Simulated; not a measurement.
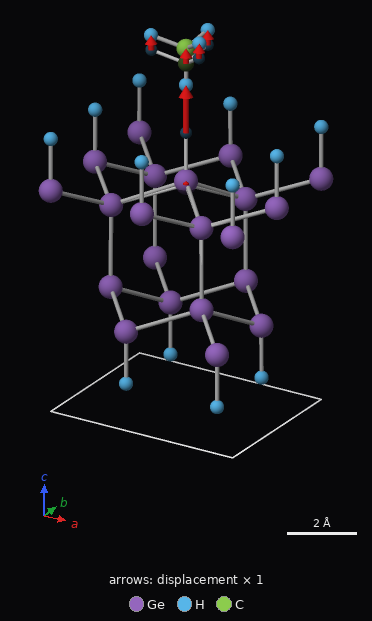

A constrained relaxation of a slab of composition Ge16H11C (cut from the Fd-3m phase). The starting structure is drawn faded, the final one solid; red arrows show the displacements, at their true length.

The picture is a ball-and-stick view of the cell of the calculation, outlined in the plane, without the vacuum (origin shifted), seen slightly off an axis.

Case: 1 CH3 a cell, anchor, over a top H site. The slab is the (1 1 1) face of Ge with CH3 on it. 8 atoms are held fixed.

Theory: DFT PBE+D3(BJ), scalar-relativistic, plane waves, PAW. Set-up: plane-wave cutoff 420 eV; k-point mesh 3 × 3 × 1; occupations gaussian; smearing width 0.1 eV; collinear spin; dipole correction; atoms relaxed in a fixed cell; force threshold 0.04 eV/Å; at most 100 steps.

Q: Which element moves most?

A: Hydrogen: up to 1.43 Å, against 0.45 Å for carbon.

Q: What happened in the run?

A: The energy falls by 1.881 eV per cell of the calculation in 11 geometry steps. Largest force component left free by the constraints: 1.5 eV/Å at the start, 0.017 eV/Å at the end. An H atom moves most: 1.43 Å along the normal (+c). Largest moves by element: H 1.43 Å, C 0.45 Å, Ge 0.11 Å. The cell doesn't change. Some distances before and after: Ge–H 1.555 → 2.882 Å, C–H 2.080 → 1.098 Å, Ge–Ge 2.456 → 2.473 Å, Ge–Ge 2.448 → 2.457 Å. New near contacts form: C–H (2.08 → 1.10 Å). Near contacts open: Ge–H (1.56 → 2.88 Å). Bond angles that change, for instance: Ge–Ge–Ge 108.7° → 111.4°, Ge–Ge–Ge 110.2° → 107.9°. The run took 4.7 min on 8 threads of Arm Neoverse V2, on a shared host, peak memory 5 GiB.

Limits of the set-up: the periodic images lie only 8.1 Å apart, so the values are limited by the cell's size.
